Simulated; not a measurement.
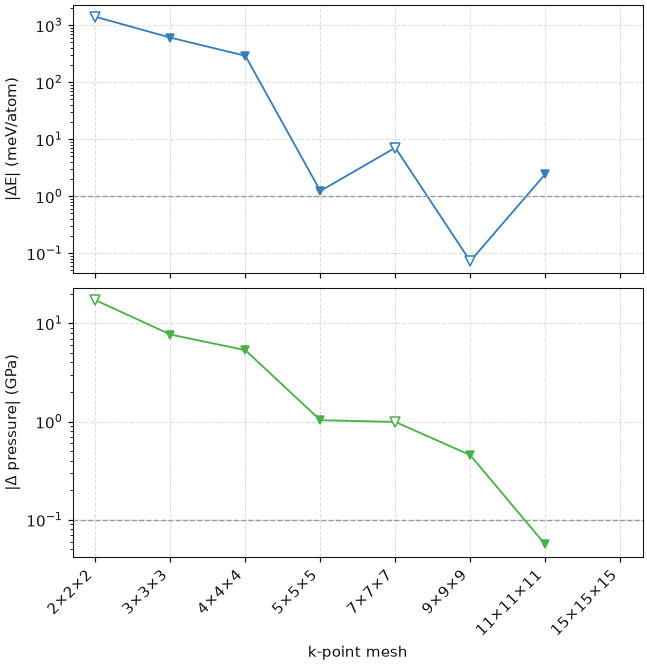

One cell, run at 8 values of the k-point mesh.
The run: Th (Fm-3m, 1 atom in the cell), by the program, DFT, r2SCAN, plane waves (500 eV) with PAW, scalar-relativistic; Fermi–Dirac smearing of 0.1 eV.
ΔE is the free energy less its value at the densest setting, 15×15×15.
Dashed lines or grey bands mark the tolerance: 1 meV/atom and 0.1 GPa.
On logarithmic panels, open markers lie below the reference value and filled ones above.

Q: From which setting is the free energy converged to 1 meV/atom?

A: The free energy at the last setting but one, 11×11×11, is still more than 1 meV/atom from the densest setting's value, so the scan doesn't show it converged. The closer agreement at 9×9×9 is by chance. It is off by 1400 meV/atom at 2×2×2, 1.2 meV/atom at 5×5×5 and 2.4 meV/atom at 11×11×11.

Q: And the pressure, to 0.1 GPa?

A: The pressure is within 0.1 GPa of the densest setting's value from 11×11×11 on. It is off by 17 GPa at 2×2×2, 1 GPa at 5×5×5 and 0.46 GPa at 9×9×9.

Cost: 8 timed runs behind this needed 0.67 to 2.7 s of wall time each (median 0.9 s), on 2 threads of Arm Neoverse V2. Launch command: `dft run input.yaml --threads 2 --pin off --max-ram 5120MiB --backend cpu --events-out ev --progress --plain --runs-dir out`. The hosts were shared, and the program was a development build.
